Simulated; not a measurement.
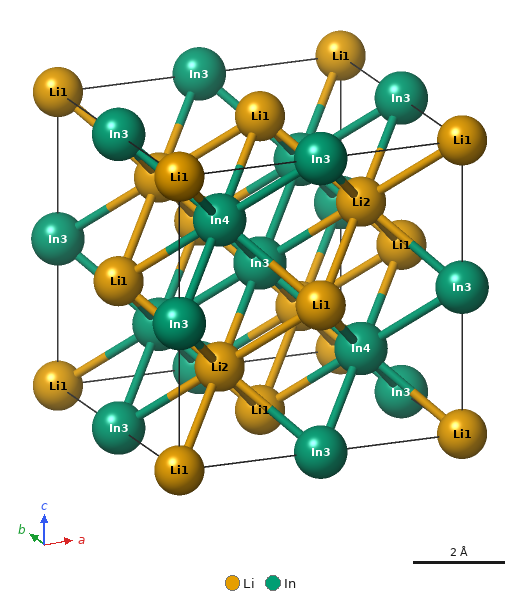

The starting point is a symmetric starting cell of LiIn. A ball-and-stick model of the conventional cell (4 times the calculation's cell), seen slightly off an axis. Lengths and directions refer to the drawn axes.

Theory: DFT PBE, scalar-relativistic, plane waves, PAW. Set-up: plane-wave cutoff 420 eV; k-point mesh 12 × 12 × 12; occupations gaussian; smearing width 0.1 eV; no spin polarisation.

Now this is done to it. All lengths are scaled by −3.0 % (volume −8.7 %), the atoms keeping their fractional coordinates. No relaxation follows. The starting cell wasn't computed here and needn't be at equilibrium, so the pressure needn't be due to the change alone.

The input:
```yaml
crystal:
  lattice:
    - [0.0, 3.29171895, 3.29171895]
    - [3.29171895, 0.0, 3.29171895]
    - [3.29171895, 3.29171895, 0.0]
  atoms:
    - { symbol: Li, position: [0.0, 0.0, 0.0] }
    - { symbol: Li, position: [0.25, 0.25, 0.25] }
    - { symbol: In, position: [0.5, 0.5, 0.5] }
    - { symbol: In, position: [0.75, 0.75, 0.75] }
basis:
  ecutwfc: 420
kpoints:
  mp_grid: { grid: [12, 12, 12] }
hamiltonian:
  xc: pbe
scf:
  occupations: { method: gaussian, width: 0.1 }
output:
  forces: true
  stress: true
  eigenvalues: true
```

**Predict the response.**

The pressure is 6.6 GPa (not all of it need come from the change, since the unchanged cell can be under pressure at this level too). All forces vanish by symmetry. Some distances before and after: Li–Li 2.938 → 2.851 Å, In–Li 2.938 → 2.851 Å, In–In 2.938 → 2.851 Å. The space group stays Fd-3m (No. 227).

The changed structure in the same view:

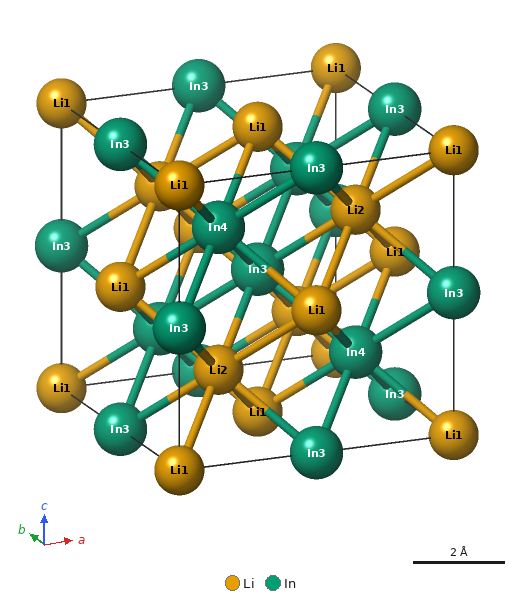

Time and hardware: the PBE single point behind this (4 atoms in its input) took 6.2 s on one thread (processor not recorded). The program was a development build.
